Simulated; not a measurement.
System: PbSe, space group Pm-3m (No. 221).

The given structure:
```xyz
2
Lattice="3.7843 0.0000 0.0000 0.0000 3.7843 0.0000 0.0000 0.0000 3.7843" Properties=species:S:1:pos:R:3 pbc="T T T"
Pb    0.0000    0.0000    0.0000
Se    1.8922    1.8922    1.8922
```

How it was computed, with an electronic-structure code: deformation of a crystal at fixed volume, lengths along the axis scaled against those across it, fractional coordinates fixed, by plane-wave density functional theory with PAW datasets, free energies less that of the undisturbed cell, pressure positive in compression; scalar-relativistic. Level: PBE with D3(BJ), no spin polarisation.

- wave cutoff: 420 eV
- k mesh: 14×14×14
- occupations: Gaussian
- smearing width: 0.15 eV
- k shift: (0, 0, 0) (mesh steps)
- start: as given
- path: trigonal
- axis direction: (0.5774, 0.5774, 0.5774) (Cartesian unit vector)

Predict the energy change and pressure against relative axial ratio. The relative axial ratio takes the values 0.50, 0.60, 0.71, 0.85, 1.00, 1.41, 2.00.

The energy change falls from 3860 meV/atom at relative axial ratio 0.50 to −186 meV/atom at 2.00. The pressure goes from 60.8 GPa at relative axial ratio 0.50 to 3.7 GPa at 2.00, not monotonically, with a low of −2.3 GPa at 1.00, and changes sign near 0.84 and 1.32.

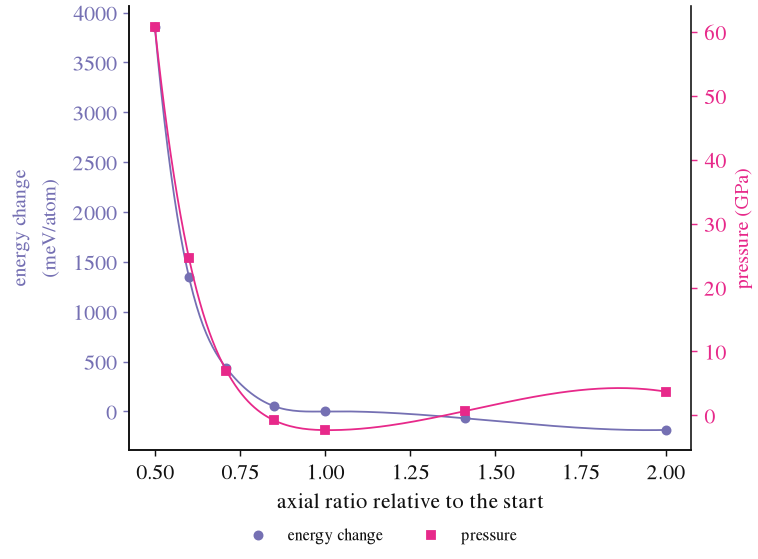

Caveats: reference crystal is not relaxed.

Timing: 7 of the runs behind this (PBE+D3(BJ) single point; inputs of 2 atoms) took 8.9 to 29 s of wall time each (median 27 s), on one thread (processor not recorded). The program was a development build.
